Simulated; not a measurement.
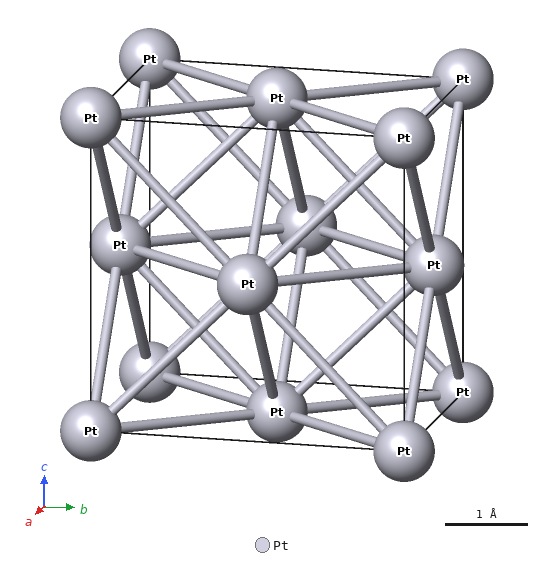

This ball-and-stick model is shown slightly off an axis. One drawn cell (a repeat of the simulation cell) is framed, with atoms on its boundary repeated.

Bonding distances used: Pt–Pt up to 3.05 Å (cut-off distances).

> How many atoms make up the cell?

4 (platinum), counting shared atoms by their share.

> Describe the bonded network.

The bonds build a three-dimensional framework.

> Identify the parent structure behind the distortion.

Strictly the space group is Immm (No. 71, within 0.01 Å). It is a distorted form of a face-centred cubic structure, space group Fm-3m (No. 225) within 0.25 Å: face-centred cubic (Cu type).

Source of the structure: a measured structure from the Crystallography Open Database. The cell was then strained or its atoms displaced on purpose. A calculation with the program used it as input.

At this level of theory the run's own cell isn't at rest (compressed, at 6 GPa), so its distances can differ from those at equilibrium, the more so the softer the solid.

The r2SCAN single point behind this took 71 s of wall time on one thread of Intel Xeon at 2.5 GHz (Skylake/Cascade Lake), with a peak memory of 0.58 GiB. Launch command: `dft run input.yaml --threads 1 --pin off --max-ram 2560MiB --backend cpu --events-out ev --progress --plain --runs-dir out`. The host was shared, and the program was a development build.
